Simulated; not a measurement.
**A series of single points on Pt**

System: Pt (P6₃/mmc, 2 atoms in the cell).
Method: DFT PBE, scalar-relativistic, plane waves, PAW, no spin polarisation.

The 7 runs differ only in the geometry, by a strain of the cell at fixed fractional positions. Against run 4, the strain is εxx = η, εyy = η and εzz = 0.7 η. The structure derives from a Materials Project entry.

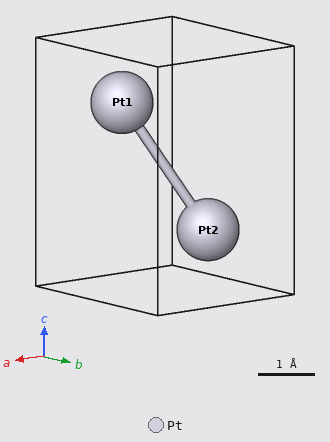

Figure 1. The structure of run 4 (ball-and-stick view of the cell of the calculation, seen at an oblique angle; atoms are numbered from 1 in the order of the input).

### Input of run 4
```yaml
crystal:
  lattice:
    - [2.7103, 0.0, 0.0]
    - [-1.35515, 2.3471886519, 0.0]
    - [0.0, 0.0, 4.7813829983]
  atoms:
    - { symbol: Pt, position: [0.6666666667, 0.3333333333, 0.75] }
    - { symbol: Pt, position: [0.3333333333, 0.6666666667, 0.25] }
basis:
  ecutwfc: 420
kpoints:
  mp_grid: { grid: [18, 18, 10] }
hamiltonian:
  xc: pbe
scf:
  occupations: { method: gaussian, width: 0.15 }
output:
  forces: true
  stress: true
  eigenvalues: true
```

Command:
```bash
dft run input.yaml --threads 1 --pin off --max-ram 2048MiB --backend cpu --events-out ev --progress --plain --runs-dir out
```

Run 5 differs from it as follows:
```diff
-    - [2.7103, 0.0, 0.0]
-    - [-1.35515, 2.3471886519, 0.0]
-    - [0.0, 0.0, 4.7813829983]
+    - [2.7585396147, 0.0, 0.0]
+    - [-1.3792698074, 2.3889653837, 0.0]
+    - [0.0, 0.0, 4.8412]
```

### Results, with one run withheld

| run | strain parameter η (%) | free energy per atom, from the lowest run given (meV) | pressure (GPa) |
| --- | --- | --- | --- |
| 1 | −5.3457 | 514.89 | 75.49 |
| 2 | −3.5642 | 249.54 | 48.10 |
| 3 | −1.7820 | 83.93 | 26.70 |
| 4 | 0.0000 | 0.00 | 10.14 |
| 5 | 1.7804 | ? | ? |
| 6 | 3.5608 | 18.15 | −12.04 |
| 7 | 7.1251 | 208.22 | −24.13 |

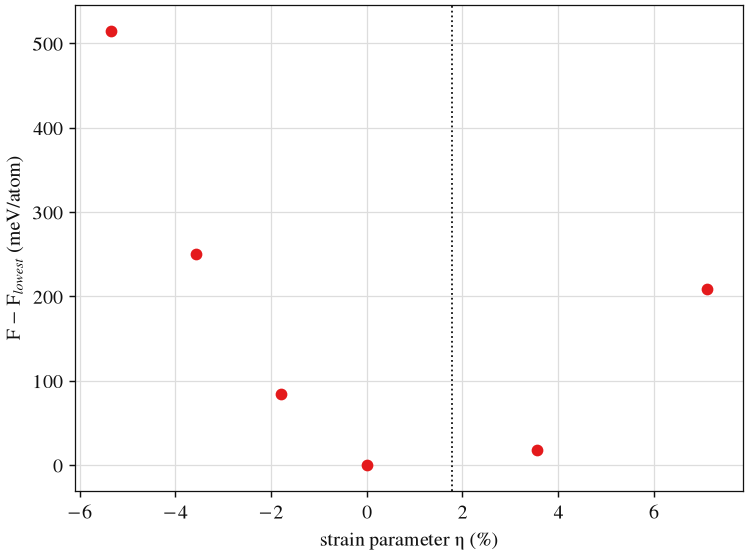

Figure 2. Free energy per atom of the runs given; the dotted line marks run 5.

Fit the runs given and predict run 5.

A cubic polynomial in the coordinate, fitted to the 6 runs given, misses them by at most 1.86 meV per atom. With x = η + 0.0010, it reads F = −1.745 − 27.591 x + 10.797 x² − 0.39233 x³ (meV per atom). At run 5 it gives −18.85 meV per atom, and the run itself gives −17.58. The fit has its minimum at η = 1.3808 %.

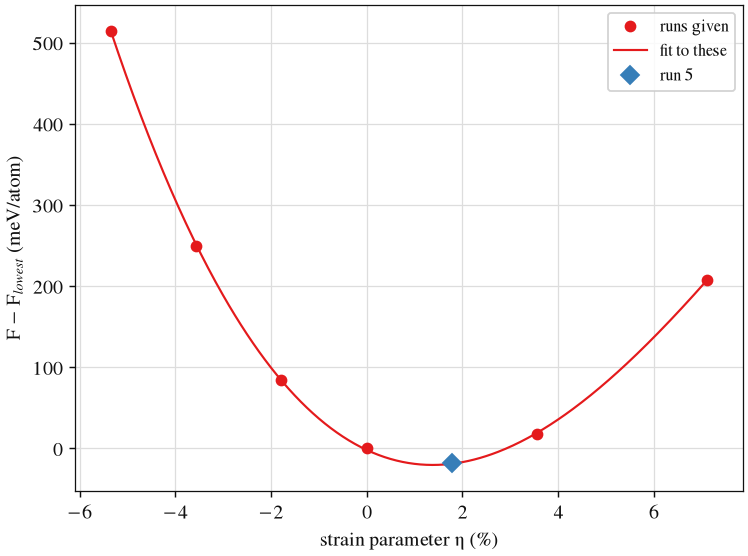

Figure 3. The fit and the withheld run.

### Output, shortened to warnings, some set-up lines, iterations and results (run 5)
```
Basis set: ecut = 420 eV, 647 PW (Γ), exchange–correlation on 40×40×72 points (8 copies of the dense FFT grid, shifted against one another)
Symmetry: 24 space group operations
k-points: 222 of 3240
Initial density: superposition of atomic densities (neutral atoms: chi_scale 0, normalization atom), corrected by the library's trained network
[...]
SCF iter   1: F=—  HF=-25045.927408 eV  |F-HF|=—  |Δ(HF+E_count)|=         —  Δρ=6.96e-3  dr2=4.77e-3  ethr=1.77e-3  ⟨swp⟩=4.8  Hψ=18351  notcnv=0
SCF iter   2: F=—  HF=-25045.929440 eV  |F-HF|=—  |Δ(HF+E_count)|=   2.03e-3  Δρ=3.44e-3  dr2=1.18e-3  ethr=1.32e-5  ⟨swp⟩=2.1  Hψ=8579  notcnv=0
SCF iter   3: F=—  HF=-25045.929822 eV  |F-HF|=—  |Δ(HF+E_count)|=   3.82e-4  Δρ=4.88e-4  dr2=3.07e-5  ethr=3.28e-6  ⟨swp⟩=2.5  Hψ=7280  notcnv=0
SCF iter   4: F=—  HF=-25045.929845 eV  |F-HF|=—  |Δ(HF+E_count)|=   2.37e-5  Δρ=7.77e-5  dr2=1.26e-6  ethr=8.52e-8  ⟨swp⟩=2.1  Hψ=6647  notcnv=0
SCF iter   5: F=—  HF=-25045.929845 eV  |F-HF|=—  |Δ(HF+E_count)|=   1.57e-7  Δρ=2.15e-5  dr2=1.31e-7  ethr=3.51e-9  ⟨swp⟩=1.8  Hψ=6915  notcnv=0
SCF iter   6: F=-25045.929845 eV  HF=-25045.929845 eV  |F-HF|=1.71e-10  |Δ(HF+E_count)|=  5.86e-10  Δρ=4.63e-6  dr2=3.73e-9  ethr=2.78e-10  ⟨swp⟩=4.0  Hψ=16023  notcnv=0
SCF 1 converged in 6 iterations: F = -25045.929845 eV  dr2 = 3.73e-9
SCF converged after 6 iterations
Free energy (F): -25045.929845 eV
Harris-Foulkes:  -25045.929845 eV  (|F-HF|=1.71e-10)
Internal energy: -25045.889208 eV  (E = F + TS)
E sigma→0 (E₀):  -25045.909527 eV
Entropy (-TS):   -0.040638 eV (-20.319 meV/atom)
Fermi energy:    21.676596 eV
--- Per-component energies (eV) ---
  E_band       = -308.274120
  E_kinetic    = 1273.257935
  E_local      = -3079.111068  (includes V_loc(G=0)·N_el)
  E_nonlocal   = 399.778911
  E_hartree    = 1139.497175
  E_xc         = -522.759927
  E_vxc        = -604.595021  (∫ρ·V_xc dr)
  E_paw        = -18907.804616  (= ΣΔE_a)
  E_vpaw       = -576.597174  (= ΣTr[D̂ρ^β])
  E_aug_tail   = 0.000404  (compensation charges beyond the density's cutoff)
  E_ewald      = -5348.748022
  E_smearing   = -0.040638  (= −TS)
  E_closure    = 0.000000  (closes the sum)
  Σ components = -25045.929845   (vs F -25045.929845, Δ=0.00e0)
--- Forces (eV/Å), atoms counted from 1 ---
  atom   1  Pt    -0.00000000    -0.00000000     0.00000000
  atom   2  Pt     0.00000000     0.00000000    -0.00000000
  max |Σ_I F_I| component: 2.78e-17 eV/Å
--- Stress (GPa, compression-positive) ---
       -1.733566       0.000000       0.000000
        0.000000      -1.733566       0.000000
        0.000000       0.000000      -4.074277
  P = ⅓ Tr σ = -2.5138 GPa (-25.138 kbar)
```

Notes: Spin–orbit coupling is left out, which matters for Pt.

Cost: 7 timed runs behind this (PBE single point; inputs of 2 atoms) took 2.5 to 3.3 s of wall time each (median 2.7 s), on one thread of Intel Xeon 6975P-C (Granite Rapids). The hosts were shared, and the program was a development build.
